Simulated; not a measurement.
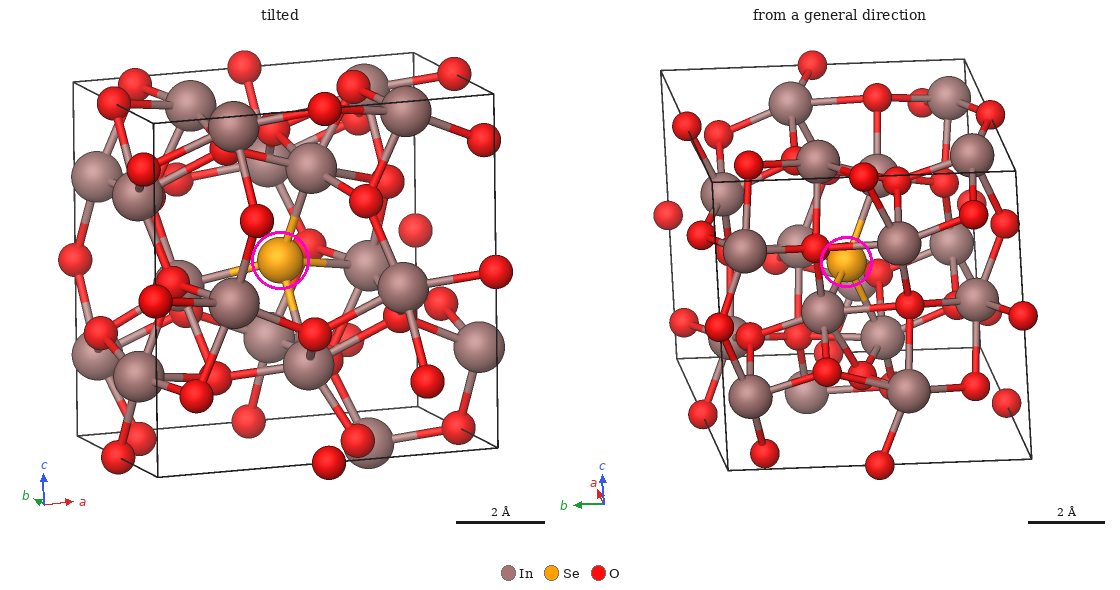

The image is a ball-and-stick drawing of a crystal, viewed slightly off an axis and from a general direction. The parallelepiped is the supercell. The host is In$_{2}$O$_{3}$, in a cell of 40 sites, and the cell is neutral. A ring marks the defect's site.

> What defect is present?

Selenium on an oxygen site (a substitutional impurity). It is bonded to four In at about 2.4 to 2.5 Å. Not all metal-metal contacts are counted.

The atoms were relaxed in the host's cell with DFT PBE, scalar-relativistic, plane waves, PAW.

Time and hardware: the PBE relaxation behind this (40 atoms in its input) took 74 s of wall time on 8 threads of Arm Neoverse V1, with a peak memory of 2 GiB. The machine was shared, and the program was a development build.
